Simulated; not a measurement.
**What a change does: single-point calculation on BN**

System: BN (P-6m2, 4 atoms in the cell).
Method of the first run: DFT LDA, scalar-relativistic, plane waves, PAW, no spin polarisation.

The structure derives from an entry of the Crystallography Open Database. Text and figures count atoms from 1; the logs count them from 0 in places.

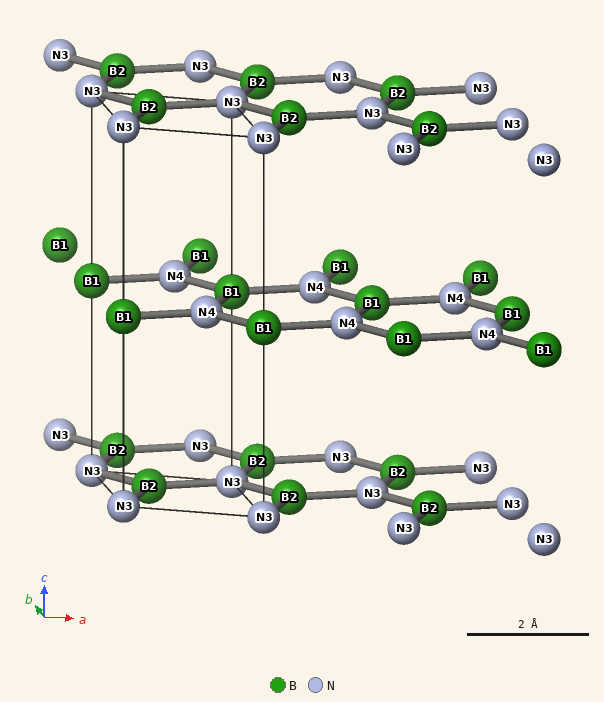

Fig. 1: The input geometry (ball-and-stick view of the cell of the calculation, repeated 3 × 2 × 1, seen slightly off an axis; atoms are numbered from 1 in the order of the input). Near neighbours in the crystal (not all of them lie inside the picture): B has 3 N at 1.41 Å; N has 3 B at 1.41 Å.

### Input file, the first run
```yaml
crystal:
  lattice:
    - [2.4475998109, 0.0, 0.0]
    - [-1.2237999055, 2.1196836145, 0.0]
    - [0.0, 0.0, 6.5236866]
  atoms:
    - { symbol: B, position: [0.0, 0.0, 0.5] }
    - { symbol: B, position: [0.3333333333, 0.6666666667, 0.0] }
    - { symbol: "N", position: [0.0, 0.0, 0.0] }
    - { symbol: "N", position: [0.6666666667, 0.3333333333, 0.5] }
basis:
  ecutwfc: 420
kpoints:
  mp_grid: { grid: [12, 12, 4] }
hamiltonian:
  xc: lda
scf:
  occupations: { method: gaussian, width: 0.02 }
output:
  forces: true
  stress: true
  eigenvalues: true
```

Command:
```bash
dft run input.yaml --threads 1 --pin off --max-ram 1331MiB --backend cpu --events-out ev --progress --plain --runs-dir out
```

Hardware: 1 thread of an x86-64 CPU, shared host.

### Output, shortened to warnings, some set-up lines, iterations and results (the first run)
```
Basis set: ecut = 420 eV, 639 PW (Γ)
Symmetry: 12 space group operations
k-points: 57 of 576 (time reversal used)
Initial density: superposition of atomic densities (neutral atoms: chi_scale 0, normalization atom), corrected by the library's trained network
[...]
SCF iter   1: F=—  HF=-1052.632827 eV  |F-HF|=—  |Δ(HF+E_count)|=         —  Δρ=8.69e-3  dr2=2.46e-2  ethr=1.77e-3  ⟨swp⟩=6.1  Hψ=4207  notcnv=0
SCF iter   2: F=—  HF=-1052.626397 eV  |F-HF|=—  |Δ(HF+E_count)|=   6.43e-3  Δρ=4.07e-3  dr2=2.42e-3  ethr=1.53e-4  ⟨swp⟩=2.8  Hψ=1756  notcnv=0
SCF iter   3: F=—  HF=-1052.625664 eV  |F-HF|=—  |Δ(HF+E_count)|=   7.32e-4  Δρ=1.52e-3  dr2=3.24e-4  ethr=1.51e-5  ⟨swp⟩=2.1  Hψ=1273  notcnv=0
SCF iter   4: F=—  HF=-1052.625586 eV  |F-HF|=—  |Δ(HF+E_count)|=   7.82e-5  Δρ=2.58e-4  dr2=1.07e-5  ethr=2.02e-6  ⟨swp⟩=1.0  Hψ=690  notcnv=0
SCF iter   5: F=—  HF=-1052.625584 eV  |F-HF|=—  |Δ(HF+E_count)|=   2.14e-6  Δρ=5.09e-5  dr2=6.17e-7  ethr=6.71e-8  ⟨swp⟩=2.2  Hψ=1111  notcnv=0
SCF iter   6: F=-1052.625584 eV  HF=-1052.625584 eV  |F-HF|=1.65e-9  |Δ(HF+E_count)|=   1.43e-7  Δρ=1.37e-5  dr2=2.35e-8  ethr=6.25e-10  ⟨swp⟩=5.5  Hψ=3275  notcnv=0
SCF 1 converged in 6 iterations: F = -1052.625584 eV  dr2 = 2.35e-8
SCF converged after 6 iterations
Free energy (F): -1052.625584 eV
Harris-Foulkes:  -1052.625584 eV  (|F-HF|=1.65e-9)
Internal energy: -1052.625584 eV  (E = F + TS)
E sigma→0 (E₀):  -1052.625584 eV
Fermi energy:    7.268090 eV
--- Per-component energies (eV) ---
  E_band       = -34.759767
  E_kinetic    = 372.719015
  E_local      = -691.124251  (includes V_loc(G=0)·N_el)
  E_nonlocal   = 121.398779
  E_hartree    = 220.586231
  E_xc         = -183.766930
  E_vxc        = -229.213833  (∫ρ·V_xc dr)
  E_paw        = -384.405474  (= ΣΔE_a)
  E_vpaw       = -49.711085  (= ΣTr[D̂ρ^β])
  E_aug_tail   = 0.000188  (compensation charges beyond the density's cutoff)
  E_ewald      = -508.284900
  E_core_change = 0.251757  (= ΣΔE_core)
  E_smearing   = -0.000000  (= −TS)
  E_closure    = -0.000000  (closes the sum)
  Σ components = -1052.625584   (vs F -1052.625584, Δ=0.00e0)
--- Forces (eV/Å), atoms counted from 1 ---
  atom   1  B     -0.00000000     0.00000000     0.00000000
  atom   2  B     -0.00000000     0.00000000     0.00000000
  atom   3  N      0.00000000    -0.00000000     0.00000000
  atom   4  N      0.00000000    -0.00000000     0.00000000
  max |Σ_I F_I| component: 1.26e-15 eV/Å
--- Stress (GPa, compression-positive) ---
       20.227993      -0.000000       0.000000
       -0.000000      20.227993       0.000000
        0.000000       0.000000      -0.302016
  P = ⅓ Tr σ = 13.3847 GPa (133.847 kbar)
```

For the second run the input was changed thus:
```diff
-  mp_grid: { grid: [12, 12, 4] }
+  mp_grid: { grid: [12, 11, 5] }
+  max_iter: 80
```

Predict how the results change.

The free energy of the second run is 0.01 meV per atom higher, which comes mainly from the change of mesh; a solver setting shouldn't move a converged energy. The number of SCF iterations is the same. The irreducible k-points go from 57 to 201.

### Output, shortened to warnings, some set-up lines, iterations and results (the second run)
```
Warning: crystal.symmetry: narrowed to the stabiliser of the k-point mesh — unitary ops 12 → 2; excluded 10 operations that carry a point of the 12×11×5 mesh (shift [0, 0, 0]) off the mesh (the run samples exactly the mesh kpoints.mp_grid names, as under crystal.symmetry.detect: false, and its converged state has the mesh's symmetry, not the crystal's; ε∞, the Born charges and the force constants …
Basis set: ecut = 420 eV, 639 PW (Γ)
Symmetry: 2 space group operations
k-points: 201 of 660 (time reversal used)
Initial density: superposition of atomic densities (neutral atoms: chi_scale 0, normalization atom), corrected by the library's trained network
[...]
SCF iter   1: F=—  HF=-1052.632809 eV  |F-HF|=—  |Δ(HF+E_count)|=         —  Δρ=8.69e-3  dr2=2.46e-2  ethr=1.77e-3  ⟨swp⟩=6.2  Hψ=14894  notcnv=0
SCF iter   2: F=—  HF=-1052.626367 eV  |F-HF|=—  |Δ(HF+E_count)|=   6.44e-3  Δρ=4.06e-3  dr2=2.42e-3  ethr=1.53e-4  ⟨swp⟩=2.8  Hψ=6211  notcnv=0
SCF iter   3: F=—  HF=-1052.625637 eV  |F-HF|=—  |Δ(HF+E_count)|=   7.30e-4  Δρ=1.52e-3  dr2=3.23e-4  ethr=1.51e-5  ⟨swp⟩=2.1  Hψ=4492  notcnv=0
SCF iter   4: F=—  HF=-1052.625559 eV  |F-HF|=—  |Δ(HF+E_count)|=   7.79e-5  Δρ=2.59e-4  dr2=1.08e-5  ethr=2.02e-6  ⟨swp⟩=1.0  Hψ=2436  notcnv=0
SCF iter   5: F=—  HF=-1052.625559 eV  |F-HF|=—  |Δ(HF+E_count)|=   3.87e-7  Δρ=5.05e-5  dr2=6.06e-7  ethr=6.76e-8  ⟨swp⟩=2.2  Hψ=3877  notcnv=0
SCF iter   6: F=-1052.625559 eV  HF=-1052.625559 eV  |F-HF|=1.76e-9  |Δ(HF+E_count)|=   1.38e-7  Δρ=1.40e-5  dr2=2.41e-8  ethr=6.25e-10  ⟨swp⟩=5.7  Hψ=11614  notcnv=0
SCF 1 converged in 6 iterations: F = -1052.625559 eV  dr2 = 2.41e-8
SCF converged after 6 iterations
Free energy (F): -1052.625559 eV
Harris-Foulkes:  -1052.625559 eV  (|F-HF|=1.76e-9)
Internal energy: -1052.625559 eV  (E = F + TS)
E sigma→0 (E₀):  -1052.625559 eV
Fermi energy:    7.260447 eV
--- Per-component energies (eV) ---
  E_band       = -34.759767
  E_kinetic    = 372.719277
  E_local      = -691.124191  (includes V_loc(G=0)·N_el)
  E_nonlocal   = 121.398484
  E_hartree    = 220.586228
  E_xc         = -183.766984
  E_vxc        = -229.213903  (∫ρ·V_xc dr)
  E_paw        = -384.405418  (= ΣΔE_a)
  E_vpaw       = -49.711030  (= ΣTr[D̂ρ^β])
  E_aug_tail   = 0.000188  (compensation charges beyond the density's cutoff)
  E_ewald      = -508.284900
  E_core_change = 0.251757  (= ΣΔE_core)
  E_smearing   = -0.000000  (= −TS)
  E_closure    = 0.000000  (closes the sum)
  Σ components = -1052.625559   (vs F -1052.625559, Δ=0.00e0)
--- Forces (eV/Å), atoms counted from 1 ---
  atom   1  B      0.00001295    -0.00001407     0.00000000
  atom   2  B      0.00001302    -0.00000921     0.00000000
  atom   3  N     -0.00001343     0.00000257     0.00000000
  atom   4  N     -0.00001227     0.00002016     0.00000000
  max |Σ_I F_I| component: 5.52e-7 eV/Å
--- Stress (GPa, compression-positive) ---
       20.227951      -0.001126       0.000000
       -0.001126      20.228320       0.000000
        0.000000       0.000000      -0.304338
  P = ⅓ Tr σ = 13.3840 GPa (133.840 kbar)
```

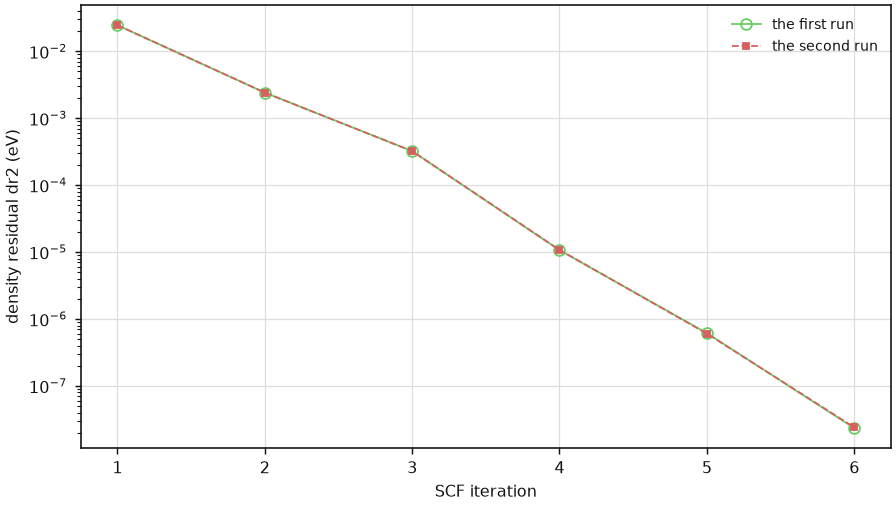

Fig. 2: Convergence of the two runs: density residual dr2 against the SCF iteration. The first run takes 6 iterations in all, and the second run takes 6.

### The two runs side by side

```tsv
quantity	the first run	the second run
outcome	converged	converged
free energy per atom (eV)	−263.1564	−263.1564
gap on the mesh (eV)	4.30	4.32
pressure (GPa)	13.38	13.38
largest force (eV/Å)	0.000	0.000
SCF iterations	6	6
irreducible k-points	57	201
plane waves at Γ	639	639
wall time (shared host)	1.9 s	4.9 s
```

For the second run: This input holds a deliberate fault: a mesh that breaks the symmetry (`kpoints.mp_grid.grid`). It hardly changed the energy here: the run converged to that of the sound run within 1 meV per atom. Warnings: the k-point mesh lowers the symmetry that the run can use.
